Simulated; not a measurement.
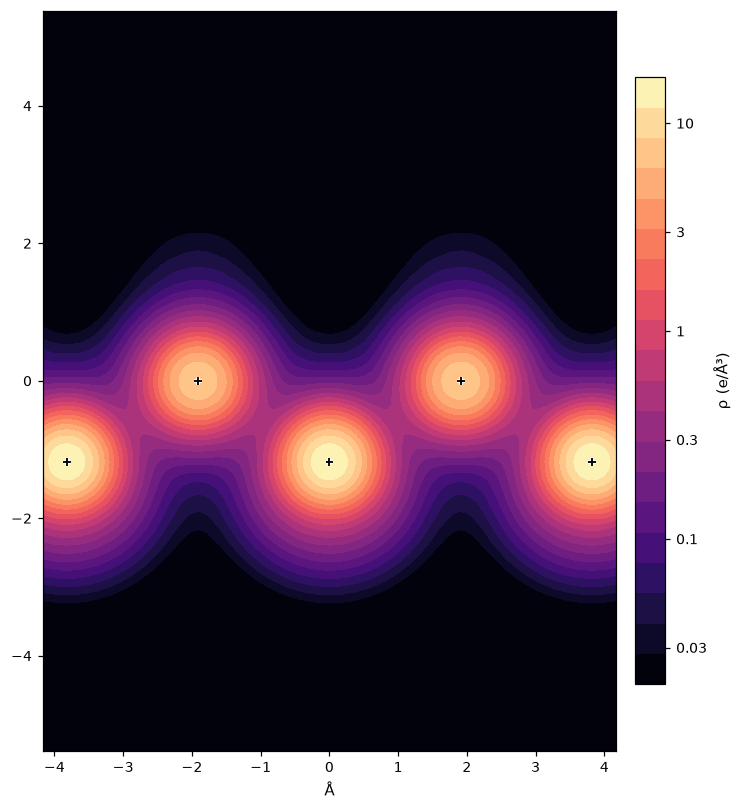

The valence charge density (pseudo) on a plane through atoms (crosses mark nuclei in the plane).

All numbers below come from DFT PBE+D3(BJ), scalar-relativistic, plane waves, PAW.

Candidates:
A. Sn, a = 6.57 Å, b = 6.57 Å, c = 6.57 Å, α = 90.00°, β = 90.00°, γ = 90.00°. Space group Fd-3m.
B. Sn$_{8}$HO (slab), a = 9.30 Å, b = 9.30 Å, c = 23.42 Å, α = 90.00°, β = 90.00°, γ = 120.00°. Relaxed with some atoms or directions held in place (force components of up to 0.7 eV/Å remain).
C. SnO (slab), a = 3.82 Å, b = 3.82 Å, c = 30.63 Å, α = 90.00°, β = 90.00°, γ = 90.00°. 

**Which candidate gave the map?**

Candidate C: SnO on the (010) plane of the calculation cell, a cut from vacuum to vacuum, which holds Sn and O. Sn–O (2.25 Å): ρ is about 0.45 e/Å³ halfway.

Run times: 3 timed runs behind this (inputs of 2 to 20 atoms) needed 5.5 s to 29 min of wall time each, on 2 to 4 threads of various AMD EPYC and Intel Xeon processors. The hosts were shared with other jobs. The program was a development build.
